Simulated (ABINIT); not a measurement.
# Positron calculation of Cu3Pd (part 2 of 2)

Continued. System: Cu3Pd (Pm-3m, 4 atoms in the cell). Method: Kohn-Sham DFT of a periodic cell, LDA, JTH PAW LDA v2.0, no spin polarisation (ABINIT 10.8.3); cutoff 598.65 eV, 5×5×5 k-mesh, methfessel-paxton of 0.2 eV. The structure derives from an entry of the Crystallography Open Database.

Geometry of the input (Å; fractional positions):
```
3.6900  0.0000  0.0000
0.0000  3.6900  0.0000
0.0000  0.0000  3.6900
Pd 0.0000  0.0000  0.0000
Cu 0.5000  0.5000  0.0000
Cu 0.5000  0.0000  0.5000
Cu 0.0000  0.5000  0.5000
```

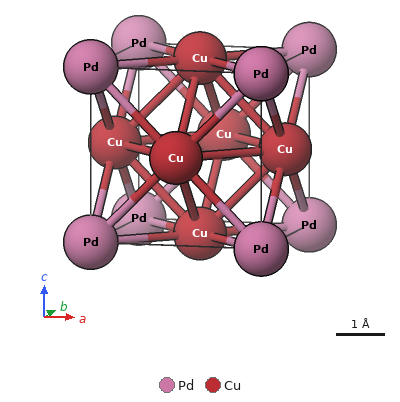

The structure (ball-and-stick view of the cell of the calculation, seen slightly off an axis). An atom can appear more than once, as a periodic image.

## What the program printed, continued
```
 cartesian coordinates (angstrom) at end:
    1      0.00000000000000     0.00000000000000     0.00000000000000
    2      1.84500000000000     1.84500000000000     0.00000000000000
    3      1.84500000000000     0.00000000000000     1.84500000000000
    4      0.00000000000000     1.84500000000000     1.84500000000000

 cartesian forces (hartree/bohr) at end:
    1     -0.00000000000000    -0.00000000000000    -0.00000000000000
    2     -0.00000000000000    -0.00000000000000    -0.00000000000000
    3     -0.00000000000000    -0.00000000000000    -0.00000000000000
    4     -0.00000000000000    -0.00000000000000    -0.00000000000000
 frms,max,avg= 0.0000000E+00 0.0000000E+00   0.000E+00  0.000E+00  0.000E+00 h/b

 cartesian forces (eV/Angstrom) at end:
    1     -0.00000000000000    -0.00000000000000    -0.00000000000000
    2     -0.00000000000000    -0.00000000000000    -0.00000000000000
    3     -0.00000000000000    -0.00000000000000    -0.00000000000000
    4     -0.00000000000000    -0.00000000000000    -0.00000000000000
 frms,max,avg= 0.0000000E+00 0.0000000E+00   0.000E+00  0.000E+00  0.000E+00 e/A
 length scales=  6.973089404600  6.973089404600  6.973089404600 bohr
              =  3.690000000000  3.690000000000  3.690000000000 angstroms
 Fermi (or HOMO) energy (hartree) =   0.30639   Average Vxc (hartree)=  -0.45456
 Eigenvalues (hartree) for nkpt=  10  k points:
 kpt#   1, nband= 45, wtk=  0.00800, kpt=  0.0000  0.0000  0.0000 (reduced coord)
  -3.79206   -3.79166   -3.79166   -2.78630   -2.24340   -2.24340   -2.24340   -2.24113
  -2.24113   -2.24113   -2.24081   -2.24081   -2.24081   -1.52976   -1.52976   -1.52976
  -0.01831    0.11189    0.11189    0.13853    0.13853    0.13853    0.14255    0.20136
   0.20136    0.20136    0.23426    0.23426    0.25207    0.25627    0.25627    0.25627
   0.27015    0.27015    0.28585    0.28585    0.28585    0.37530    0.37530    0.37530
   0.60353    0.60353    0.60387    0.74136    0.74136
      occupation numbers for kpt#   1
   2.00000    2.00000    2.00000    2.00000    2.00000    2.00000    2.00000    2.00000
   2.00000    2.00000    2.00000    2.00000    2.00000    2.00000    2.00000    2.00000
   2.00000    2.00000    2.00000    2.00000    2.00000    2.00000    2.00000    2.00000
   2.00000    2.00000    2.00000    2.00000    2.00000    2.00000    2.00000    2.00000
   2.00000    2.00000    2.00057    2.00057    2.00057    0.00000    0.00000    0.00000
   0.00000    0.00000    0.00000    0.00000    0.00000
 prteigrs : prtvol=0 or 1, do not print more k-points.

--- !EnergyTerms
iteration_state     : {dtset: 1, }
comment             : Components of total free energy in Hartree
kinetic             :  4.62663139637196E+01
hartree             :  1.40731096262180E+02
xc                  : -1.24828717755004E+01
Ewald energy        : -4.62431570820634E+02
psp_core            :  3.40211460372552E+01
local_psp           : -3.63967456506193E+02
PAW spherical_terms : -1.05536859720800E+02
internal            : -7.23400202559972E+02
'-kT*entropy'       : -1.94457608701459E-04
total_energy        : -7.23400397017581E+02
total_energy_eV     : -1.96847276137414E+04
...

--- !EnergyTermsDC
iteration_state     : {dtset: 1, }
comment             : '"Double-counting" decomposition of free energy'
band_energy         : -6.92196121642250E+01
Ewald energy        : -4.62431570820634E+02
psp_core            :  3.40211460372552E+01
xc_dc               : -1.37624934258039E+02
PAW spherical_terms : -8.81452406415893E+01
internal            : -7.23400211847232E+02
'-kT*entropy'       : -1.94457608701459E-04
total_energy_dc     : -7.23400406304841E+02
total_energy_dc_eV  : -1.96847278664606E+04
...

--- !EnergyTermsWithPAWCore
iteration_state     : {dtset: 1, }
comment             : 'Components of total free energy, including PAW core contributions'
Total energy        : -9.99864096334995E+03
Total energy DC     : -9.99864097263721E+03
Total energy (eV)   : -2.72076881188603E+05
Total energy DC (eV): -2.72076881441322E+05
...

 Cartesian components of stress tensor (hartree/bohr^3)
  sigma(1 1)=  4.07168222E-04  sigma(3 2)=  0.00000000E+00
  sigma(2 2)=  4.07168222E-04  sigma(3 1)=  0.00000000E+00
  sigma(3 3)=  4.07168222E-04  sigma(2 1)=  0.00000000E+00

-Cartesian components of stress tensor (GPa)         [Pressure= -1.1979E+01 GPa]
- sigma(1 1)=  1.19793027E+01  sigma(3 2)=  0.00000000E+00
- sigma(2 2)=  1.19793027E+01  sigma(3 1)=  0.00000000E+00
- sigma(3 3)=  1.19793027E+01  sigma(2 1)=  0.00000000E+00

================================================================================
== DATASET  2 ==================================================================

--- !DatasetInfo
iteration_state: {dtset: 2, }
dimensions: {natom: 4, nkpt: 1, mband: 1, nsppol: 1, nspinor: 1, nspden: 1, mpw: 872, }
cutoff_energies: {ecut:  22.0, pawecutdg:  44.0, }
electrons: {nelect:   1.00000000E+00, charge:   0.00000000E+00, occopt:   2.00000000E+00, tsmear:   1.00000000E-02, }
meta: {optdriver: 0, ionmov: 0, optcell: 0, iscf: 17, paral_kgb: 0, }
...

 mkfilename : getden/=0, take file _DEN from output of DATASET   1.

 Exchange-correlation functional for the present dataset will be:
  LDA: Perdew-Wang 92 LSD fit to Ceperley-Alder data - ixc=7
  J.P.Perdew and Y.Wang, PRB 45, 13244 (1992)

 Real(R)+Recip(G) space primitive vectors, cartesian coordinates (Bohr,Bohr^-1):
 R(1)=  6.9730894  0.0000000  0.0000000  G(1)=  0.1434085  0.0000000  0.0000000
 R(2)=  0.0000000  6.9730894  0.0000000  G(2)=  0.0000000  0.1434085  0.0000000
 R(3)=  0.0000000  0.0000000  6.9730894  G(3)=  0.0000000  0.0000000  0.1434085
 Unit cell volume ucvol=  3.3905933E+02 bohr^3
 Angles (23,13,12)=  9.00000000E+01  9.00000000E+01  9.00000000E+01 degrees

 Coarse grid specifications (used for wave-functions):

 getcut: wavevector=  0.0000  0.0000  0.0000  ngfft=  30  30  30
         ecut(hartree)=     22.000   => boxcut(ratio)=   2.03760

 Fine grid specifications (used for densities):

 getcut: wavevector=  0.0000  0.0000  0.0000  ngfft=  45  45  45
         ecut(hartree)=     44.000   => boxcut(ratio)=   2.11318

--- Pseudopotential description ------------------------------------------------
- pspini: atom type   1  psp file is ./Pd.LDA_PW-JTH.xml
 Pseudopotential format is: paw10
 basis_size (lnmax)=  6 (lmn_size= 18), orbitals=   0   0   1   1   2   2
 Spheres core radius: rc_sph= 2.51164926
 Shapefunction is SIN type: shapef(r)=[sin(pi*r/rshp)/(pi*r/rshp)]**2
 Radius for shape functions =  2.51164926
 Compensation charge density is not taken into account in XC energy/potential

- pspini: atom type   2  psp file is ./Cu.LDA_PW-JTH.xml
 Pseudopotential format is: paw10
 basis_size (lnmax)=  6 (lmn_size= 18), orbitals=   0   0   1   1   2   2
 Spheres core radius: rc_sph= 2.00090475
 Shapefunction is SIN type: shapef(r)=[sin(pi*r/rshp)/(pi*r/rshp)]**2
 Radius for shape functions =  1.80603571
 Compensation charge density is not taken into account in XC energy/potential

--------------------------------------------------------------------------------

================================================================================

--- !BeginCycle
iteration_state: {dtset: 2, }
solver: {iscf: 17, nstep: 80, nline: 10, wfoptalg: 10, }
tolerances: {toldfe: 1.00E-07, }
...

     iter   Etot(hartree)      deltaE(h)  residm     nres2
 ETOT  1  -723.71020812767    -7.237E+02 1.280E+00 2.907E-01
 ETOT  2  -723.88903803304    -1.788E-01 7.127E-03 6.826E-02
 ETOT  3  -723.88949480074    -4.568E-04 8.524E-04 2.483E-02
 ETOT  4  -723.88954163303    -4.683E-05 2.824E-04 1.532E-03
 ETOT  5  -723.88955744880    -1.582E-05 7.998E-05 3.429E-04
 ETOT  6  -723.88956292016    -5.471E-06 2.800E-05 6.407E-06
 ETOT  7  -723.88956483648    -1.916E-06 9.347E-06 5.224E-07
 ETOT  8  -723.88956547721    -6.407E-07 2.855E-06 9.777E-08
 ETOT  9  -723.88956567530    -1.981E-07 7.370E-07 8.057E-10
 ETOT 10  -723.88956572249    -4.719E-08 1.265E-07 4.748E-10
 ETOT 11  -723.88956573252    -1.003E-08 4.797E-10 6.556E-10

 At SCF step   11, etot is converged :
  for the second time, diff in etot=  1.003E-08 < toldfe=  1.000E-07

--- !ResultsGS
iteration_state: {dtset: 2, }
comment   : Summary of ground state results
lattice_vectors:
- [  6.9730894,   0.0000000,   0.0000000, ]
- [  0.0000000,   6.9730894,   0.0000000, ]
- [  0.0000000,   0.0000000,   6.9730894, ]
lattice_lengths: [   6.97309,    6.97309,    6.97309, ]
lattice_angles: [ 90.000,  90.000,  90.000, ] # degrees, (23, 13, 12)
lattice_volume:   3.3905933E+02
convergence: {deltae: -1.003E-08, res2:  6.556E-10, residm:  4.797E-10, diffor:  0.000E+00, }
etotal    :  -7.23889566E+02
entropy   :   0.00000000E+00
fermie    :  -4.89159428E-01
cartesian_stress_tensor: null
pressure_GPa: null
xred      :
- [  0.0000E+00,   0.0000E+00,   0.0000E+00, Pd]
- [  5.0000E-01,   5.0000E-01,   0.0000E+00, Cu]
- [  5.0000E-01,   0.0000E+00,   5.0000E-01, Cu]
- [  0.0000E+00,   5.0000E-01,   5.0000E-01, Cu]
cartesian_forces: null
force_length_stats: {min: null, max: null, mean: null, }
...

 Integrated electronic density in atomic spheres:
 ------------------------------------------------
 Atom  Sphere_radius  Integrated_density
    1        2.51165          0.14422051
    2        2.00090          0.06310280
    3        2.00090          0.06310280
    4        2.00090          0.06310280

--------------------------------------------------------------------------------
 Results for electron-positron annihilation:

2 computations of positron lifetime have been performed (with different enhancement factors).

########## Lifetime computation 1

 # Zero-positron density limit of Arponen and Pajanne provided by Boronski & Nieminen
   Ref.: Boronski and R.M. Nieminen, Phys. Rev. B 34, 3820 (1986)
 # Enhancement factor of Boronski & Nieminen
   Ref.: Boronski and R.M. Nieminen, Phys. Rev. B 34, 3820 (1986)

 Positron lifetime                         (ps)   =  1.06782390E+02
 Positron lifetime with IPM for core elec. (ps)   =  1.07109086E+02
 Annihilation rate                         (ns-1) =  9.36484002E+00
 Annihilation rate with IPM for core elec. (ns-1) =  9.33627611E+00

 Annihilation rate core/valence decomposition:
   Core    contribution to ann.rate          (ns-1) =  8.65648894E-02
   Valence contribution to ann.rate          (ns-1) =  9.27827513E+00
   Core    contribution to ann.rate with IPM (ns-1) =  5.25969175E-02
   Valence contribution to ann.rate with IPM (ns-1) =  9.28367919E+00

 Annihilation rate PAW decomposition:
   Plane-wave contribution to ann.rate          (ns-1) =  9.28973504E+00
   Plane-wave valence contribution to ann.rate  (ns-1) =  8.99046895E+00
   On-site core contribution to ann.rate        (ns-1) = -2.12701200E-01
   On-site valence contribution to ann.rate     (ns-1) =  2.87806181E-01
   Plane-wave contribution to ann.rate with IPM (ns-1) =  9.16973390E+00
   Plane-wave core contrb. to ann.rate with IPM (ns-1) =  1.46647698E-01

########## Lifetime computation 2

 # Zero-positron density limit of Arponen and Pajanne provided by Boronski & Nieminen
   Ref.: Boronski and R.M. Nieminen, Phys. Rev. B 34, 3820 (1986)
 # Enhancement factor of Boronski & Nieminen IN THE RPA LIMIT
   Ref.: Boronski and R.M. Nieminen, Phys. Rev. B 34, 3820 (1986)

 Positron lifetime                         (ps)   =  1.03359746E+02
 Positron lifetime with IPM for core elec. (ps)   =  1.03665190E+02
 Annihilation rate                         (ns-1) =  9.67494635E+00
 Annihilation rate with IPM for core elec. (ns-1) =  9.64643962E+00

 Annihilation rate core/valence decomposition:
   Core    contribution to ann.rate          (ns-1) =  8.69650135E-02
   Valence contribution to ann.rate          (ns-1) =  9.58798134E+00
   Core    contribution to ann.rate with IPM (ns-1) =  5.25969175E-02
   Valence contribution to ann.rate with IPM (ns-1) =  9.59384270E+00

 Annihilation rate PAW decomposition:
   Plane-wave contribution to ann.rate          (ns-1) =  9.60657623E+00
   Plane-wave valence contribution to ann.rate  (ns-1) =  9.30592550E+00
   On-site core contribution to ann.rate        (ns-1) = -2.13685718E-01
   On-site valence contribution to ann.rate     (ns-1) =  2.82055840E-01
   Plane-wave contribution to ann.rate with IPM (ns-1) =  9.48675529E+00
   Plane-wave core contrb. to ann.rate with IPM (ns-1) =  1.46647698E-01

      (*) IPM=Independent particle Model

================================================================================

 ----iterations are completed or convergence reached----

 Mean square residual over all n,k,spin=   47.970E-11; max=  47.970E-11
 reduced coordinates (array xred) for    4 atoms
       0.000000000000      0.000000000000      0.000000000000
       0.500000000000      0.500000000000      0.000000000000
       0.500000000000      0.000000000000      0.500000000000
       0.000000000000      0.500000000000      0.500000000000
 rms dE/dt=  0.0000E+00; max dE/dt=  0.0000E+00; dE/dt below (all hartree)
    1       0.000000000000      0.000000000000      0.000000000000
    2       0.000000000000      0.000000000000      0.000000000000
    3       0.000000000000      0.000000000000      0.000000000000
    4       0.000000000000      0.000000000000      0.000000000000

 cartesian coordinates (angstrom) at end:
    1      0.00000000000000     0.00000000000000     0.00000000000000
    2      1.84500000000000     1.84500000000000     0.00000000000000
    3      1.84500000000000     0.00000000000000     1.84500000000000
    4      0.00000000000000     1.84500000000000     1.84500000000000
 length scales=  6.973089404600  6.973089404600  6.973089404600 bohr
              =  3.690000000000  3.690000000000  3.690000000000 angstroms
 Fermi (or HOMO) energy (hartree) =  -0.48916   Average Vxc (hartree)=  -0.35988
 Eigenvalues (hartree) for nkpt=   1  k points:
 kpt#   1, nband=  1, wtk=  1.00000, kpt=  0.0000  0.0000  0.0000 (reduced coord)
  -0.48916

--- !EnergyTerms
iteration_state     : {dtset: 2, }
comment             : Components of total free energy in Hartree
kinetic             :  6.03826764743997E-02
local_psp           : -9.08781061351244E-01
PAW spherical_terms :  1.51698984115648E-02
positronic          : -8.33228486465245E-01
electronic          : -7.23400406304841E+02
electron_positron_interaction:  3.44058293484508E-01
total_energy        : -7.23889576497822E+02
total_energy_eV     : -1.96980388655218E+04
...

--- !EnergyTermsDC
iteration_state     : {dtset: 2, }
comment             : '"Double-counting" decomposition of free energy'
band_energy         : -4.89159427683887E-01
PAW spherical_terms :  0.00000000000000E+00
electron_positron_dc: -3.44058293484485E-01
positronic          : -8.33217721168338E-01
electronic          : -7.23400406304841E+02
electron_positron_interaction:  3.44058293484508E-01
total_energy_dc     : -7.23889565732525E+02
total_energy_dc_eV  : -1.96980385725832E+04
...

== END DATASET(S) ==============================================================
================================================================================

 -outvars: echo values of variables after computation  --------
            acell      6.9730894046E+00  6.9730894046E+00  6.9730894046E+00 Bohr
           etotal1    -7.2340040630E+02
           etotal2    -7.2388956573E+02
            fcart1    -0.0000000000E+00 -0.0000000000E+00 -0.0000000000E+00
                      -0.0000000000E+00 -0.0000000000E+00 -0.0000000000E+00
                      -0.0000000000E+00 -0.0000000000E+00 -0.0000000000E+00
                      -0.0000000000E+00 -0.0000000000E+00 -0.0000000000E+00
            fcart2     9.9999999999E+99  9.9999999999E+99  9.9999999999E+99
                       9.9999999999E+99  9.9999999999E+99  9.9999999999E+99
                       9.9999999999E+99  9.9999999999E+99  9.9999999999E+99
                       9.9999999999E+99  9.9999999999E+99  9.9999999999E+99
           strten1     4.0716822186E-04  4.0716822186E-04  4.0716822186E-04
                       0.0000000000E+00  0.0000000000E+00  0.0000000000E+00
           strten2     9.9999999999E+99  9.9999999999E+99  9.9999999999E+99
                       9.9999999999E+99  9.9999999999E+99  9.9999999999E+99
           xangst      0.0000000000E+00  0.0000000000E+00  0.0000000000E+00
                       1.8450000000E+00  1.8450000000E+00  0.0000000000E+00
                       1.8450000000E+00  0.0000000000E+00  1.8450000000E+00
                       0.0000000000E+00  1.8450000000E+00  1.8450000000E+00
             xred      0.0000000000E+00  0.0000000000E+00  0.0000000000E+00
                       5.0000000000E-01  5.0000000000E-01  0.0000000000E+00
                       5.0000000000E-01  0.0000000000E+00  5.0000000000E-01
                       0.0000000000E+00  5.0000000000E-01  5.0000000000E-01
 Calculation completed.
```

Launch command: `abinit run.abi > log 2>&1`.
